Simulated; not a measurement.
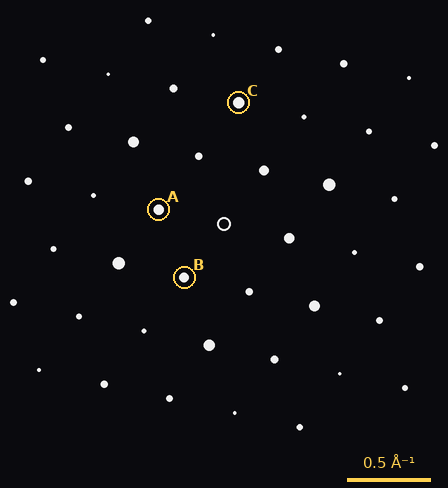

The pattern is a kinematic simulation for 120 kV electrons (no multiple scattering; isotropic B = 0.5 Å²). The zone axis points towards the electron source and the pattern is seen from the source side.

TiO2, space group P4_2/mnm (No. 136), a = 4.59 Å, c = 2.96 Å. Structure: the input geometry of an electronic-structure calculation (not necessarily at equilibrium).

Spot A is indexed 0 -1 -1 and spot B 0 1 -1.

Q: Give hkl for C.

A: C = A − 2B = 0 -3 1 (d = 1.359 Å).

Q: Which zone axis is this?

A: The cross product of A and B is parallel to [100]; every spot obeys hu + kv + lw = 0.

Time and hardware: the run behind this (6 atoms in its input) took 3.8 min of wall time on 2 threads (processor not recorded). The program was a development build.
